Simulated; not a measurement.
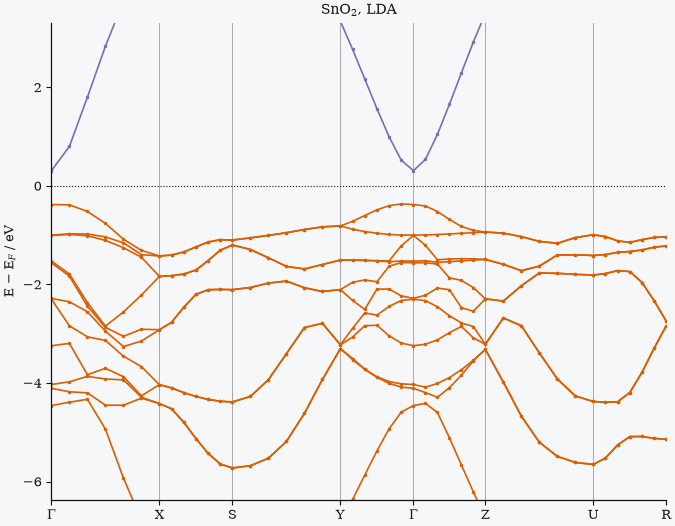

Band structure. Energies are counted from the Fermi level. The path runs straight from each named point to the next. The path has few k points, so lines between them are rough.

### What lattice type does the k path imply?

A primitive orthorhombic lattice: the path Γ–X–S–Y–Γ–Z–U–R runs through the special points of its Brillouin zone.

Structure: SnO2, space group Pnnm, 6 atoms in the cell; a = 4.79 Å, b = 4.87 Å, c = 3.24 Å, α = 90.00°, β = 90.00°, γ = 90.00°.

Level of theory: LDA, all-electron LAPW, no spin polarisation, no spin-orbit coupling, 6×6×8 k mesh.

### What does the band structure say about the gap?

The material is gapped. The gap along this path is 0.67 eV, from the valence-band top between Y and Γ to the conduction-band bottom at Γ; the smallest direct gap, at Γ, is only slightly larger at 0.69 eV. At Γ the top valence band lies only 0.01 eV lower.

LDA, GGA and most meta-GGA functionals understate gaps. The cell is at −11 GPa in this functional. The usual form of SnO2 is rutile. In reduced coordinates of the cell that was run, X is (0, 0, 0.5), S is (0.5, 0, 0.5), Y is (0.5, 0, 0), Z is (0, 0.5, 0), U is (0, 0.5, 0.5) and R is (0.5, 0.5, 0.5).

The LDA band structure behind this (6 atoms in its input) needed 46 s of wall time on 4 threads of Arm Neoverse V1, with a peak memory of 1.1 GiB. The command was `dft run input.yaml --threads 4 --pin off --max-ram 12288MiB --backend cpu --events-out ev --progress --plain --runs-dir out`. The host was shared, and the program was a development build.
